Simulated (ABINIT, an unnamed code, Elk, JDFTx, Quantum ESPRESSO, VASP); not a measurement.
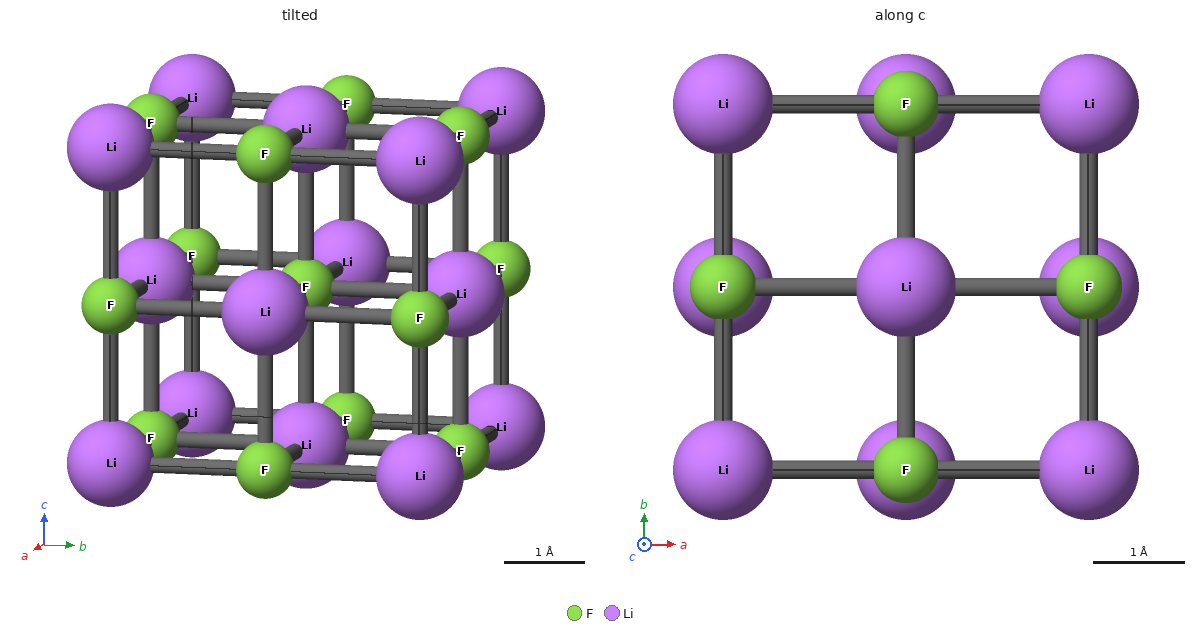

LiF, rock salt (NaCl type), space group Fm-3m (No. 225), a = 4.028 Å, b = 4.028 Å, c = 4.028 Å, α = 90.00°, β = 90.00°, γ = 90.00° (8.17 Å³/atom). Shown here is a ball-and-stick view of the crystal, taken slightly off an axis and along the c axis. The lines enclose the conventional unit cell; boundary atoms appear with their images. The cell is a structure as deposited in the Crystallography Open Database.

The cell was scaled uniformly, at fixed shape and fractional positions, in eight programs or potential sets. Alike in all runs: functional PBE; k mesh 11 × 11 × 11 on the run's cell of 2 atoms; occupations fermi-dirac, width 0.05 eV; no spin polarisation; no spin-orbit coupling.

Energies from ABINIT (JTH PAW PBE v2.0):

| volume (Å³/atom) | E − E(lowest point) (meV/atom) |
| --- | --- |
| 7.679 | 17.50 |
| 7.842 | 10.49 |
| 8.006 | 5.34 |
| 8.169 | 2.04 |
| 8.333 | 0.30 |
| 8.496 | 0.00 |
| 8.659 | 0.95 |

Q: Fit a third-order Birch-Murnaghan equation of state to these points.

A: V0 = 8.45 Å³/atom (a0 = 4.074 Å), B0 = 67.0 GPa and B0′ = 4.4. V0 lies 3.5 % above the volume of the cell as given.

The same fit in all programs:

| program | V0 (Å³/atom) | a0 (Å) | B0 (GPa) | B0′ |
| --- | --- | --- | --- | --- |
| ABINIT (JTH PAW PBE v2.0) | 8.45 | 4.074 | 67.0 | 4.4 |
| unnamed code (unnamed-code PAW soft_1) | 8.41 | 4.067 | 67.0 | 4.0 |
| JDFTx (PseudoDojo 0.5 standard) | 8.37 | 4.061 | 67.1 | 4.3 |
| Quantum ESPRESSO (SSSP 1.3 efficiency) | ? | ? | ? | ? |
| Elk (all-electron) | 8.41 | 4.066 | 66.8 | 4.2 |
| VASP (PBE potentials, release 64 F, Li_sv) | 8.42 | 4.069 | 67.4 | 4.4 |
| JDFTx (PseudoDojo 0.5 standard with smoothed tails) | 8.37 | 4.062 | 67.5 | 4.2 |
| unnamed-code LAPW (all-electron) | 8.40 | 4.066 | 66.8 | 4.2 |

Q: What does Quantum ESPRESSO (SSSP 1.3 efficiency) give?

A: V0 = 8.40 Å³/atom, a0 = 4.066 Å, B0 = 67.2 GPa and B0′ = 4.1. The other rows span 8.37 to 8.45 Å³/atom and 66.8 to 67.5 GPa.

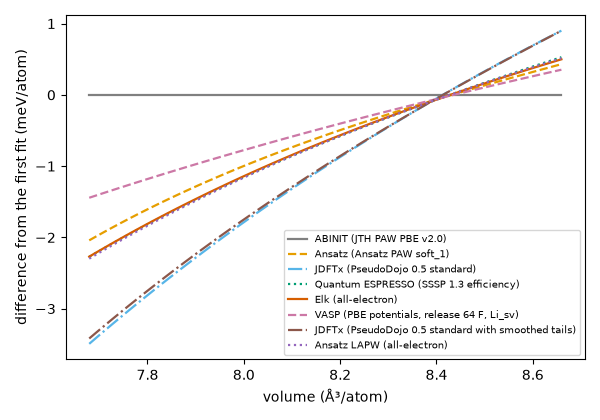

Each fitted curve, counted from its own minimum, less that of ABINIT (JTH PAW PBE v2.0). With one functional throughout, the spread comes from potentials, basis sets and numerical settings; B0′ is uncertain by a few tenths over so narrow a range.

Wall times with 2 atoms in the input, where recorded: PBE equation of state in the unnamed code (2 runs), 4.8 to 21 s each on one thread. The hosts were shared, and the unnamed code was a development build. Quantum ESPRESSO was version 7.5.
